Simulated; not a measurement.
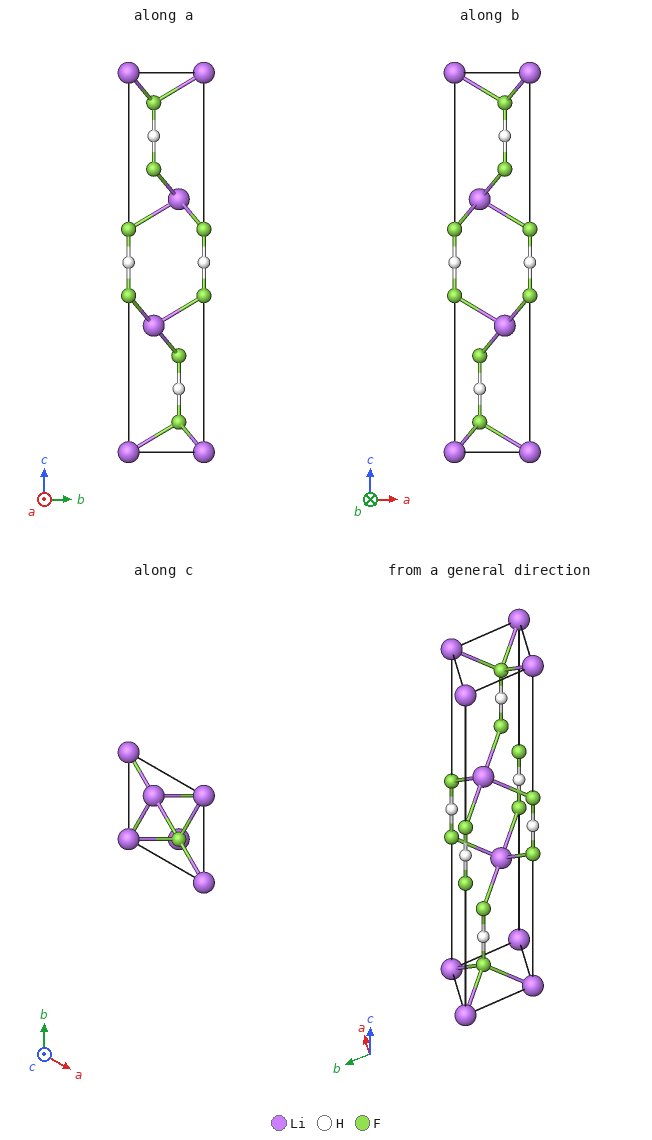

Crystal structure, ball-and-stick style, seen along the a axis, along the b axis, along the c axis and from a general direction. The conventional unit cell is drawn as a box.

Lattice: a = 2.886 Å, b = 2.886 Å, c = 12.599 Å, α = 90.00°, β = 90.00°, γ = 120.00°.

Formula?

Answer. LiHF2. The cell holds 3 Li, 3 H, 6 F, counting shared atoms by their share.

State the lattice type.

Answer. Rhombohedral (trigonal R) lattice; the crystal system is trigonal.

What space-group symmetry does the structure have?

Answer. R-3m (No. 166), with Li on 3a, H on 3b and F on 6c.

What surrounds each H atom?

Answer. Two F in a linear arrangement at about 1.1 Å.

The structure was taken from a structure listed in the Materials Project. The cell was then strained or its atoms displaced on purpose. It was run through an electronic-structure code as a DFT input.

At this level of theory the cell isn't at rest (compressed, at 5 GPa and force components up to 0.9 eV/Å), so its distances can differ from those at equilibrium, the more so the softer the solid.

The LDA single point behind this (4 atoms in its input) needed 2 s of wall time on one thread (processor not recorded). The program was a development build.
